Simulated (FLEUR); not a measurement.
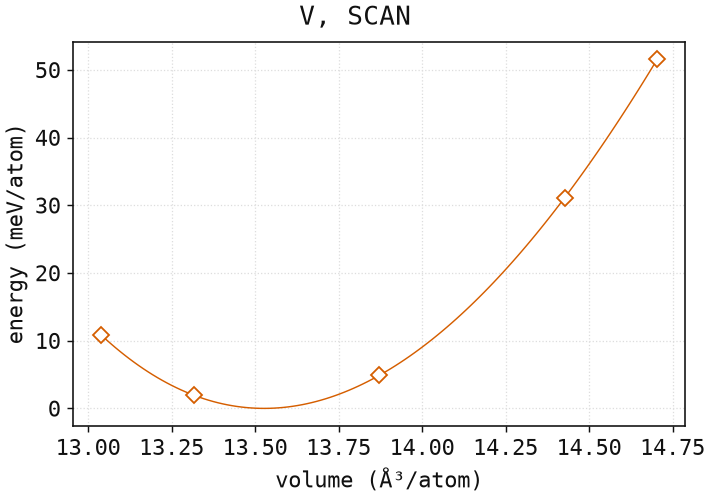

Caption: Energy against volume for V, space group P6_3/mmc (No. 194).

A third-order Birch–Murnaghan fit gives V0 = 13.53 Å³/atom, B0 = 186 GPa and B′ = 4.0. The energy is 10.83 meV/atom at volume 13.04 Å³/atom and 51.58 meV/atom at 14.70 Å³/atom; the lowest computed point is at volume 13.32 Å³/atom (1.92 meV/atom).

How it was computed, with FLEUR MaX-R8.1 (later development tree): all-electron LAPW DFT, collinear spins; energies at scaled volumes of the given cell, shape and fractions fixed, counted from the fit's minimum, third-order Birch-Murnaghan fit. Level: SCAN, collinear spin.

- k mesh: 12×12×6
- occupations: Fermi–Dirac
- smearing width: 0.05 eV
- potentials: all electron
- program settings: basis FLAPW, kmax 4.43 1/bohr

Structure:
```cif
data_structure
_symmetry_space_group_name_H-M 'P 1'
_symmetry_Int_Tables_number 1
_cell_length_a 2.6043
_cell_length_b 2.6043
_cell_length_c 4.7233
_cell_angle_alpha 90.000
_cell_angle_beta 90.000
_cell_angle_gamma 120.000
_cell_volume 27.74
loop_
_atom_site_label
_atom_site_type_symbol
_atom_site_fract_x
_atom_site_fract_y
_atom_site_fract_z
_atom_site_occupancy
V1 V 0.33333 0.66667 0.25000 1
V2 V 0.66667 0.33333 0.75000 1
```

Note: the atomic fractions, and in a volume scan the shape, are frozen while scaling, which makes layered, chain and framework solids too stiff.
